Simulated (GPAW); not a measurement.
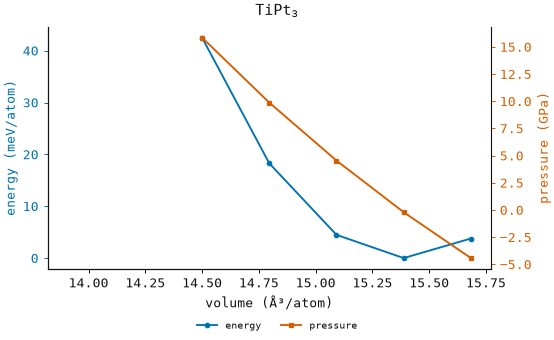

The picture above shows the energy and pressure against volume for TiPt₃, space group Pm-3m (No. 221).

Cell as given: a = 3.897 Å, b = 3.897 Å, c = 3.897 Å, α = 90.00°, β = 90.00°, γ = 90.00°; 4 atoms.

How it was computed, with GPAW 26.7.0: PAW DFT in plane waves, on a grid or in atomic orbitals, no spin polarisation; energies at scaled volumes of the given cell, shape and fractions fixed, counted from the fit's minimum, third-order Birch-Murnaghan fit. Level: PBE.

k mesh 7×7×7; occupations Fermi–Dirac; smearing width 0.05 eV; potentials GPAW PAW data sets (gpaw data 1.2.1); wave cutoff 600 eV; program settings basis pw.

The points at volume 13.91 Å³/atom and 14.20 Å³/atom are left out of the plot. What values does the calculation give there?

```json
{"volume (Å³/atom)": "13.91", "energy (meV/atom)": "128", "pressure (GPa)": "30.12"}
{"volume (Å³/atom)": "14.20", "energy (meV/atom)": "79", "pressure (GPa)": "22.58"}
```

Limits of the calculation: spin-orbit coupling left out, heavy elements.

Time and hardware: the PBE equation of state behind this (4 atoms in its input) took 5 min of wall time on one thread of Arm Neoverse V2. The host was shared with other jobs.
